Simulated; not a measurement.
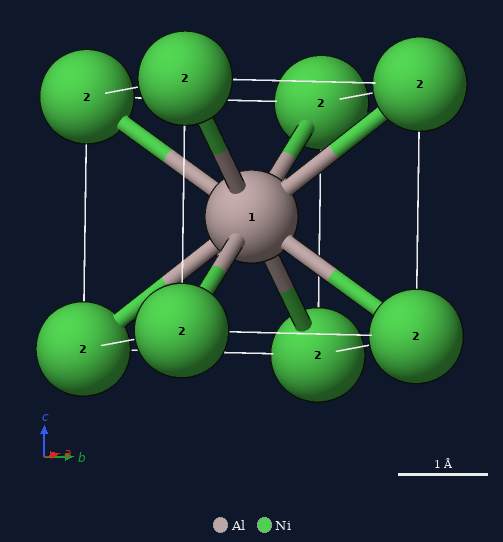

Figure 1. The input geometry (ball-and-stick view of the reduced cell, seen at an oblique angle; atoms are numbered from 1 in the order of the input). Near neighbours in the crystal (not all of them lie inside the picture): Al has 8 Ni at 2.46 to 2.51 Å; Ni has 8 Al at 2.46 to 2.51 Å.

## Geometry relaxation of AlNi

System: AlNi (R-3m, 2 atoms in the cell).
Method: DFT r2SCAN, scalar-relativistic, plane waves, PAW, no spin polarisation.

The structure derives from a Materials Project entry. It belongs to a series of runs on one base structure; here: film's bulk on the substrate's plane, third vector and atoms relaxed. Figures and captions count atoms from 1; the log counts them from 0 in places.

What the program printed
```
Warning: crystal.symmetry: narrowed to the stabiliser of the k-point mesh — unitary ops 12 → 4; excluded 8 operations that carry a point of the 9×9×20 mesh (shift [0, 0, 0]) off the mesh (the run samples exactly the mesh kpoints.mp_grid names, as under crystal.symmetry.detect: false, and its converged state has the mesh's symmetry, not the crystal's; ε∞, the Born charges and the force constants of a linear response (`dielectric:` by the response, `phonons.method: dfpt`) are averaged over those of the crystal's operations that the state keeps within a tolerance, where `mesh_tensors`, `unaveraged_element` or `gamma_mean_max_change_ev_ang2` stands beside them; a row that `dielectric.field_direction` solves alone is averaged likewise, with nothing beside; a Γ-centred mesh of equal divisions is mapped onto itself by every operation and keeps the whole group, as does a half-shifted one under kpoints.further_shifts: images)
Engine: dft, x86_64-unknown-linux-gnu
Pseudopotentials: kind: paw
Pseudopotential: Al, paw, valence charge 3, recommended cutoff 500 eV (meta_gga), Al.paw
Pseudopotential: Ni, paw, valence charge 18, recommended cutoff 500 eV (meta_gga), Ni.paw
Functional definition: r2SCAN
  parameter k0 = 0.174
  parameter k1 = 0.065
  parameter a1 = 4.9479
  exchange = r2scan_x(k0 = k0, k1 = k1, a1 = a1)
  correlation = r2scan_c
Crystal: 2 atoms, lattice volume = 23.276 Å³
Basis set: ecut = 500 eV, 607 PW (Γ), exchange–correlation on 120×120×96 points (64 copies of the dense FFT grid, shifted against one another)
Bands: 15, of which v1, the nominal top of the filled ones, is band 11 counted from 1 (10 counted from 0)
Symmetry: 4 space group operations
k-points: 455 of 1620
Non-local potential: Al, projectors of the file, l = 0: 2, l = 1: 2, l = 2: 1
Non-local potential: Ni, projectors of the file, l = 0: 3, l = 1: 2, l = 2: 3, l = 3: 1
PAW form: soft (Blöchl's): semilocal exchange-correlation on the pseudo side does not see the compensation charge
PAW frozen core: Al, regenerated for the run's functional (the file was generated under x = pbe(κ = 0.804, μ = 0.2195149727645171), c = pbe(β = 0.06672455060314922))
PAW frozen core: Ni, regenerated for the run's functional (the file was generated under x = pbe(κ = 0.804, μ = 0.2195149727645171), c = pbe(β = 0.06672455060314922))
PAW one-centre angular grid: Al, 302 points (default); XC on 160 Gauss nodes
PAW one-centre angular grid: Ni, 590 points (default); XC on 160 Gauss nodes
Initial density: superposition of atomic densities (neutral atoms: chi_scale 0, normalization atom), corrected by the library's trained network
Initial wavefunctions: pseudopotential atomic-orbital guess
Functional: x = r2scan, c = r2scan; τ floored in thin density (d = 2e-4 eV/Å³)
SCF iter   1: F=—  HF=-6386.993567 eV  |F-HF|=—  |Δ(HF+E_count)|=         —  Δρ=2.52e-2  dr2=1.13e-1  dr2_τ=6.01e-2  ethr=1.77e-3  ⟨swp⟩=4.8  Hψ=31340  notcnv=0
preconditioner: auto → none  [metal: Δε(μ)=0.007 eV  Ē_g=10.540 eV  σ=0.100 eV  W_gap=0.04  n_scr=6 (ndim 8)  ℏωp=27.8 eV  f_vac=0.000  D(μ)=0.82/eV (n_scr^D=6)  sad-step TF]
SCF iter   2: F=—  HF=-6387.057265 eV  |F-HF|=—  |Δ(HF+E_count)|=   6.37e-2  Δρ=1.74e-2  dr2=3.41e-2  dr2_τ=6.76e-4  ethr=5.40e-4  ⟨swp⟩=3.0  Hψ=16762  notcnv=0  defer=180
SCF iter   3: F=—  HF=-6387.048762 eV  |F-HF|=—  |Δ(HF+E_count)|=   8.50e-3  Δρ=5.64e-3  dr2=5.68e-3  dr2_τ=2.36e-5  ethr=1.62e-4  ⟨swp⟩=2.1  Hψ=11146  notcnv=0  defer=180
SCF iter   4: F=—  HF=-6387.047870 eV  |F-HF|=—  |Δ(HF+E_count)|=   8.92e-4  Δρ=1.19e-3  dr2=1.30e-4  dr2_τ=4.81e-6  ethr=2.71e-5  ⟨swp⟩=1.2  Hψ=7081  notcnv=0  defer=180
SCF iter   5: F=—  HF=-6387.047916 eV  |F-HF|=—  |Δ(HF+E_count)|=   4.58e-5  Δρ=1.10e-3  dr2=1.77e-4  dr2_τ=9.34e-7  ethr=6.21e-7  ⟨swp⟩=2.1  Hψ=9570  notcnv=0  defer=180
SCF iter   6: F=—  HF=-6387.047906 eV  |F-HF|=—  |Δ(HF+E_count)|=   1.01e-5  Δρ=3.16e-4  dr2=1.24e-5  dr2_τ=7.25e-8  ethr=6.21e-7  ⟨swp⟩=2.0  Hψ=8752  notcnv=0  defer=180
SCF iter   7: F=—  HF=-6387.047897 eV  |F-HF|=—  |Δ(HF+E_count)|=   9.44e-6  Δρ=9.25e-5  dr2=1.01e-6  dr2_τ=1.59e-8  ethr=5.92e-8  ⟨swp⟩=1.3  Hψ=7086  notcnv=0  defer=180
SCF iter   8: F=-6387.047897 eV  HF=-6387.047897 eV  |F-HF|=1.66e-8  |Δ(HF+E_count)|=   7.75e-9  Δρ=1.57e-5  dr2=3.02e-8  dr2_τ=6.92e-10  ethr=4.76e-10  ⟨swp⟩=5.4  Hψ=29237  notcnv=0
SCF 1 converged in 8 iterations: F = -6387.047897 eV  dr2 = 3.02e-8
  greatest PAW one-centre occupation: 1.001 electrons in one spin orbital (limit 2), on the Ni atom at site 1 (counted from 0), in its partial waves of l = 1
relax step   1: F+E_penalty+E_count = -6387.04789660 eV  Δ(F+E_penalty+E_count) = +0.000e0 eV  max|allowed force component| = 9.861e-32 eV/Å  Δτ_max = 0.0000 Å  P = +1.541 GPa  Ω = 23.276 Å³  fix = [a, b, gamma]  reactions: a +3.640, b +3.640 GPa; gamma -2.106 GPa/rad  (8 SCF iters, dr2 threshold 1.00e-7 eV, accepted)
Crystal: 2 atoms, lattice volume = 23.178 Å³
Basis set: ecut = 500 eV, 599 PW (Γ), exchange–correlation on 120×120×96 points (64 copies of the dense FFT grid, shifted against one another)
Initial density: handed on by an earlier stage of this run
Initial wavefunctions: those handed on with the density
iter 1 solved again at ethr=2.97e-7 eV; its pass at ethr=3.10e-3 eV (dr2=6.24e-5 eV) is discarded
SCF iter   1: F=—  HF=-6387.048807 eV  |F-HF|=—  |Δ(HF+E_count)|=         —  Δρ=7.12e-4  dr2=6.92e-5  dr2_τ=2.98e-4  ethr=2.97e-7  ⟨swp⟩=2.2  Hψ=40883  notcnv=0
preconditioner: auto → none  [metal: Δε(μ)=0.015 eV  Ē_g=10.450 eV  σ=0.100 eV  W_gap=0.08  n_scr=6 (ndim 8)  ℏωp=27.8 eV  f_vac=0.000  D(μ)=0.84/eV (n_scr^D=6)]
SCF iter   2: F=—  HF=-6387.049197 eV  |F-HF|=—  |Δ(HF+E_count)|=   3.91e-4  Δρ=1.30e-3  dr2=2.48e-4  dr2_τ=6.44e-7  ethr=2.97e-7  ⟨swp⟩=2.0  Hψ=11616  notcnv=0  recentre
SCF iter   3: F=—  HF=-6387.049164 eV  |F-HF|=—  |Δ(HF+E_count)|=   3.34e-5  Δρ=3.12e-4  dr2=1.43e-5  dr2_τ=3.17e-7  ethr=2.97e-7  ⟨swp⟩=2.7  Hψ=11086  notcnv=0
SCF iter   4: F=—  HF=-6387.049162 eV  |F-HF|=—  |Δ(HF+E_count)|=   1.85e-6  Δρ=1.23e-4  dr2=2.11e-6  dr2_τ=5.71e-8  ethr=6.79e-8  ⟨swp⟩=1.0  Hψ=6826  notcnv=0
SCF iter   5: F=-6387.049162 eV  HF=-6387.049162 eV  |F-HF|=2.12e-10  |Δ(HF+E_count)|=   1.97e-7  Δρ=1.38e-5  dr2=9.67e-9  dr2_τ=7.02e-10  ethr=9.52e-10  ⟨swp⟩=3.8  Hψ=26909  notcnv=0
SCF 2 converged in 5 iterations: F = -6387.049162 eV  dr2 = 9.67e-9
relax step   2: F+E_penalty+E_count = -6387.04916186 eV  Δ(F+E_penalty+E_count) = -1.265e-3 eV  max|allowed force component| = 3.944e-31 eV/Å  Δτ_max = 0.0000 Å  P = +2.294 GPa  Ω = 23.178 Å³  energy of the carried Pulay correction = +5.616e-5 eV  fix = [a, b, gamma]  reactions: a +4.056, b +4.056 GPa; gamma -2.313 GPa/rad  (5 SCF iters, dr2 threshold 2.00e-7 eV, accepted)
Crystal: 2 atoms, lattice volume = 23.092 Å³
Basis set: ecut = 500 eV, 595 PW (Γ), exchange–correlation on 120×120×96 points (64 copies of the dense FFT grid, shifted against one another)
iter 1 solved again at ethr=2.37e-7 eV; its pass at ethr=3.10e-3 eV (dr2=4.97e-5 eV) is discarded
SCF iter   1: F=—  HF=-6387.049264 eV  |F-HF|=—  |Δ(HF+E_count)|=         —  Δρ=6.27e-4  dr2=5.33e-5  dr2_τ=2.27e-4  ethr=2.37e-7  ⟨swp⟩=2.5  Hψ=41642  notcnv=0
preconditioner: auto → none  [metal: Δε(μ)=0.021 eV  Ē_g=10.481 eV  σ=0.100 eV  W_gap=0.12  n_scr=6 (ndim 8)  ℏωp=27.9 eV  f_vac=0.000  D(μ)=0.83/eV (n_scr^D=6)]
SCF iter   2: F=—  HF=-6387.049558 eV  |F-HF|=—  |Δ(HF+E_count)|=   2.94e-4  Δρ=1.12e-3  dr2=1.86e-4  dr2_τ=4.95e-7  ethr=2.37e-7  ⟨swp⟩=2.0  Hψ=11614  notcnv=0  recentre
SCF iter   3: F=—  HF=-6387.049533 eV  |F-HF|=—  |Δ(HF+E_count)|=   2.51e-5  Δρ=2.82e-4  dr2=1.15e-5  dr2_τ=2.57e-7  ethr=2.37e-7  ⟨swp⟩=2.6  Hψ=10910  notcnv=0
SCF iter   4: F=—  HF=-6387.049532 eV  |F-HF|=—  |Δ(HF+E_count)|=   1.41e-6  Δρ=1.09e-4  dr2=1.63e-6  dr2_τ=4.36e-8  ethr=5.46e-8  ⟨swp⟩=1.0  Hψ=6826  notcnv=0
SCF iter   5: F=-6387.049531 eV  HF=-6387.049531 eV  |F-HF|=4.27e-10  |Δ(HF+E_count)|=   1.28e-7  Δρ=1.19e-5  dr2=7.47e-9  dr2_τ=5.74e-10  ethr=9.52e-10  ⟨swp⟩=3.8  Hψ=27616  notcnv=0
SCF 3 converged in 5 iterations: F = -6387.049531 eV  dr2 = 7.47e-9
relax step   3: F+E_penalty+E_count = -6387.04953147 eV  Δ(F+E_penalty+E_count) = -3.696e-4 eV  max|allowed force component| = 5.916e-31 eV/Å  Δτ_max = 0.0000 Å  P = +2.966 GPa  Ω = 23.092 Å³  energy of the carried Pulay correction = +1.049e-4 eV  fix = [a, b, gamma]  reactions: a +4.421, b +4.421 GPa; gamma -2.472 GPa/rad  (5 SCF iters, dr2 threshold 2.00e-7 eV, accepted)
Initial wavefunctions: pseudopotential atomic-orbital guess (no wavefunctions were taken with the density)
iter 1 solved again at ethr=3.49e-9 eV; its pass at ethr=3.10e-3 eV (dr2=7.33e-7 eV) is discarded
SCF iter   1: F=—  HF=-6387.049430 eV  |F-HF|=—  |Δ(HF+E_count)|=         —  Δρ=2.81e-5  dr2=3.51e-8  dr2_τ=5.66e-8  ethr=3.49e-9  ⟨swp⟩=4.0  Hψ=53728  notcnv=0
preconditioner: auto → none  [metal: Δε(μ)=0.022 eV  Ē_g=10.480 eV  σ=0.100 eV  W_gap=0.12  n_scr=6 (ndim 8)  ℏωp=27.9 eV  f_vac=0.000  D(μ)=0.83/eV (n_scr^D=6)]
SCF iter   2: F=—  HF=-6387.049430 eV  |F-HF|=—  |Δ(HF+E_count)|=   7.66e-9  Δρ=3.03e-5  dr2=1.14e-7  dr2_τ=4.15e-9  ethr=1.67e-10  ⟨swp⟩=2.0  Hψ=11466  notcnv=0
SCF iter   3: F=—  HF=-6387.049430 eV  |F-HF|=—  |Δ(HF+E_count)|=   1.22e-7  Δρ=7.42e-5  dr2=8.54e-7  dr2_τ=2.67e-9  ethr=1.67e-10  ⟨swp⟩=2.0  Hψ=11636  notcnv=0  recentre
SCF iter   4: F=—  HF=-6387.049430 eV  |F-HF|=—  |Δ(HF+E_count)|=   1.23e-7  Δρ=1.70e-6  dr2=1.64e-10  dr2_τ=5.18e-11  ethr=1.67e-10  ⟨swp⟩=2.0  Hψ=11629  notcnv=0
SCF iter   5: F=-6387.049430 eV  HF=-6387.049430 eV  |F-HF|=7.28e-12  |Δ(HF+E_count)|=  2.58e-10  Δρ=1.67e-7  dr2=7.86e-12  dr2_τ=2.40e-12  ethr=1.00e-12  ⟨swp⟩=5.3  Hψ=26569  notcnv=0
SCF 4 converged in 5 iterations: F = -6387.049430 eV  dr2 = 7.86e-12
relax step   4: F+E_penalty+E_count = -6387.04942972 eV  Δ(F+E_penalty+E_count) = +1.017e-4 eV  max|allowed force component| = 1.972e-31 eV/Å  Δτ_max = 0.0000 Å  P = +2.961 GPa  Ω = 23.092 Å³  fix = [a, b, gamma]  reactions: a +4.418, b +4.418 GPa; gamma -2.470 GPa/rad  stress off target by 5.28e-2 GPa on what of the cell is left free  SCF on the basis re-selected at this cell (its energy is not comparable with the rows above)  (5 SCF iters)
```

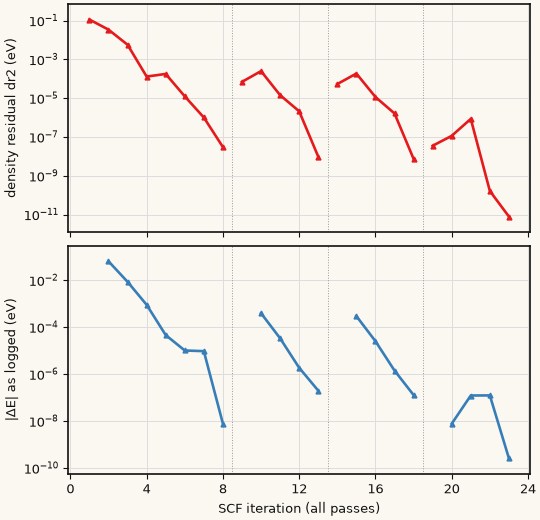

Figure 2. Convergence of the self-consistent field: density residual dr2 and size of the energy change against the SCF iteration. The dotted lines part the SCF passes of the relaxation: geometry steps, rejected trials and re-solves on a re-selected basis. The passes take 8, 5, 5 and 5 iterations.

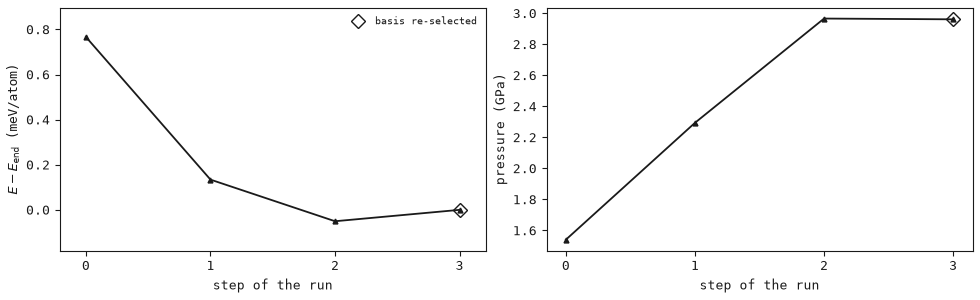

Figure 3. Progress of the relaxation, step by step (the first geometry is step 0 here and step 1 in the log).

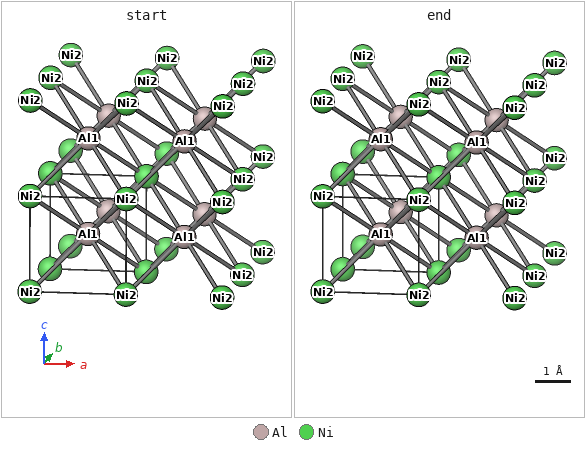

Figure 4. Before (left) and after (right) the relaxation, at one scale (ball-and-stick view of the reduced cell, repeated 2 × 2 × 2, seen slightly off an axis). No atom moves by more than 0.005 Å relative to the cell. The drawn cell changes as follows: a 2.856 → 2.850 Å (−0.2 %), b = c 2.856 → 2.847 Å (−0.3 %), α 89.1° → 89.4°, β 89.1° → 89.4°, γ 89.1° → 89.4°; the volume changes by −0.8 %. Among the contacts that change: Al1–Ni2 2.512 → 2.492 Å. The space group, which depends on the tolerance, stays R-3m (No. 166). Over 2 geometry steps the energy falls by 0.8 meV per atom. All forces vanish by symmetry, so only the cell relaxes. The pressure goes from 1.54 to 2.96 GPa. A last SCF at the same geometry on a re-selected plane-wave basis shifts the energy by +0.1 meV per atom. (Atoms are counted from 1 in the order of the input.)

```
basis re-selected at this cell: Δ(F+E_penalty+E_count) = +1.017e-4 eV, ΔP = -0.005 GPa vs the last step (what re-selecting the basis moved, of the pressure what is left beyond the Pulay correction that the steps carried, after the strain that the cell walked since its last selection, with what the two solves' SCF thresholds leave and, on support functions, any second-order correction that the steps lacked; it is no measure of the basis error at this ecutwfc). This SCF's stress stands 5.28e-2 GPa from its target on what of the cell is left free (relax.cell.stress_tol is 1.00e-1 GPa) and its largest allowed force component is 1.97e-31 eV/Å (relax.f_tol is 1.00e-2 eV/Å): within both
SCF converged after 5 iterations
Free energy (F): -6387.049430 eV
Harris-Foulkes:  -6387.049430 eV  (|F-HF|=7.28e-12)
Internal energy: -6387.045289 eV  (E = F + TS)
E sigma→0 (E₀):  -6387.047359 eV
Entropy (-TS):   -0.004141 eV (-2.070 meV/atom)
Fermi energy:    14.423025 eV
--- Per-component energies (eV) ---
  E_band       = -350.928014
  E_kinetic    = 312.291898
  E_local      = -4406.044951  (includes V_loc(G=0)·N_el)
  E_nonlocal   = 652.028263
  E_hartree    = 1901.291713
  E_xc         = -117.678942
  E_vxc        = -151.818152  (∫ρ·V_xc dr)
  E_paw        = -2120.792534  (= ΣΔE_a)
  E_vpaw       = -570.440460  (= ΣTr[D̂ρ^β])
  E_aug_tail   = 0.000231  (compensation charges beyond the density's cutoff)
  E_vtau       = 10.471558  (kinetic-family band-sum trace: ∫τ·v_τ [+ j·A + Jᵃ·Aᵃ] dr)
  E_ewald      = -2607.780789
  E_core_change = -0.360177  (= ΣΔE_core)
  E_smearing   = -0.004141  (= −TS)
  E_closure    = 0.000000  (closes the sum)
  Σ components = -6387.049430   (vs F -6387.049430, Δ=0.00e0)
--- Forces (eV/Å), atoms counted from 1 ---
  atom   1  Al     0.00000000     0.00000000     0.00000000
  atom   2  Ni     0.00000000     0.00000000     0.00000000
  max |Σ_I F_I| component: 1.18e-30 eV/Å
--- Stress (GPa, compression-positive) ---
        4.452421      -0.060120      -0.017238
       -0.060120       4.383000       0.009953
       -0.017238       0.009953       0.047637
  P = ⅓ Tr σ = 2.9610 GPa (29.610 kbar)
--- Band table (eV; the first three rows and the last of 455) ---
  k-point 0: bands = ["-92.5884", "-51.5145", "-51.5142", "-51.5055", "2.4384", "10.9194", "10.9198", "12.7622", "12.7643", "12.8018", "20.4180", "20.4535", "20.5457", "22.9536", "22.9623"]
  k-point 1: bands = ["-92.5883", "-51.5150", "-51.5148", "-51.5061", "2.5843", "10.9345", "10.9349", "12.7238", "12.7259", "12.7489", "19.7984", "19.8244", "20.3981", "23.8020", "23.8181"]
  k-point 2: bands = ["-92.5879", "-51.5167", "-51.5164", "-51.5079", "3.0184", "10.9785", "10.9791", "12.5988", "12.6082", "12.6102", "18.8123", "18.8309", "20.0633", "25.4498", "25.4722"]
  k-point 454: bands = ["-92.5851", "-51.5371", "-51.5342", "-51.5055", "7.8333", "10.0769", "11.1551", "11.7714", "12.2563", "12.2904", "13.8491", "16.8019", "18.7017", "25.7234", "29.4762"]
--- Relaxed structure (3 steps of the walk, 3 accepted, 1 SCFs on fresh bases) ---
  F+E_penalty+E_count = -6387.04942972 eV   max|allowed force component| = 1.972e-31 eV/Å   (the final SCF, on the basis selected at the relaxed cell)
  cell:  # Å, volume = 23.0924 Å³
    - [4.006552171138222, 4.820971859002664e-7, -0.002586633935834984]
    - [-2.003275668110714, 3.469776202813102, 0.002586633955776032]
    - [-2.0043569021476912, 1.1572159969782425, 1.6628293897010558]
  atoms:
    - { symbol: Al, position: [0.4999999999999999, 0.4999999999999999, 0.49999999999999994] }
    - { symbol: Ni, position: [-6.5045948444799266e-37, -1.3009189688797504e-36, 1.6313261169996311e-55] }
```

Trajectory as extended XYZ (Å, eV, eV/Å), 4 frames, from step=1 to step=4
```
2
Lattice="4.0066 0.0000 0.0000 -2.0033 3.4698 0.0000 -2.0033 1.1566 1.6743" Properties=species:S:1:pos:R:3:forces:R:3 step=1 energy=-6387.04790 pressure_GPa=1.54
Al    0.0000    2.3132    0.8372    0.0000   0.0000   0.0000
Ni    0.0000    0.0000    0.0000    0.0000   0.0000   0.0000
2
Lattice="4.0066 0.0000 -0.0010 -2.0033 3.4698 0.0010 -2.0037 1.1568 1.6679" Properties=species:S:1:pos:R:3:forces:R:3 step=2 energy=-6387.04916 pressure_GPa=2.29
Al   -0.0002    2.3133    0.8340    0.0000   0.0000   0.0000
Ni    0.0000    0.0000    0.0000    0.0000   0.0000   0.0000
2
Lattice="4.0066 0.0000 -0.0026 -2.0033 3.4698 0.0026 -2.0044 1.1572 1.6628" Properties=species:S:1:pos:R:3:forces:R:3 step=3 energy=-6387.04953 pressure_GPa=2.97
Al   -0.0005    2.3135    0.8314    0.0000   0.0000   0.0000
Ni    0.0000    0.0000    0.0000    0.0000   0.0000   0.0000
2
Lattice="4.0066 0.0000 -0.0026 -2.0033 3.4698 0.0026 -2.0044 1.1572 1.6628" Properties=species:S:1:pos:R:3:forces:R:3 step=4 energy=-6387.04943 pressure_GPa=2.96
Al   -0.0005    2.3135    0.8314    0.0000   0.0000   0.0000
Ni    0.0000    0.0000    0.0000    0.0000   0.0000   0.0000
```

This output came from the following input.

The input
```yaml
crystal:
  lattice:
    - [4.0065530061, 0.0, 0.0]
    - [-2.0032765031, 3.4697766849, 0.0]
    - [-2.0032765031, 1.1565922283, 1.6743406332]
  atoms:
    - { symbol: Al, position: [0.5, 0.5, 0.5] }
    - { symbol: Ni, position: [0.0, 0.0, 0.0] }
basis:
  ecutwfc: 500
kpoints:
  mp_grid: { grid: [9, 9, 20] }
hamiltonian:
  xc: r2scan
scf:
  occupations: { method: gaussian, width: 0.1 }
output:
  forces: true
  stress: true
  eigenvalues: true
relax:
  adjacent_minimum: "off"
  f_tol: 0.01
  max_steps: 50
  cell: { fix: [a, b, gamma], stress_tol: 0.1 }
```

Run as:
```bash
dft run input.yaml --threads 8 --pin off --max-ram 20480MiB --backend cpu --events-out ev --progress --plain --runs-dir out
```

Summary

```tsv
quantity	value
outcome	converged
space group (tolerance 0.01 Å)	R-3m (166)
electrons treated	21
free energy	−6387.0494 eV
Fermi energy	14.423 eV
gap on the k-point mesh	none (metallic)
pressure	2.96 GPa
final volume	23.09 Å³
largest force (length of the vector) at the end	under 0.001 eV/Å
final cell	a = 4.007 Å, b = 4.007 Å, c = 2.850 Å, α = 45.28°, β = 134.72°, γ = 120.00°
hardware	8 threads of Intel Xeon @ 2.70GHz, 189 GiB of memory available, shared host
wall time	17 s (CPU time 1.7 min)
peak memory	0.69 GiB
```

The program warns: the k-point mesh lowers the symmetry that the run can use. The run has no spin polarisation, so a magnetic state may lie lower.
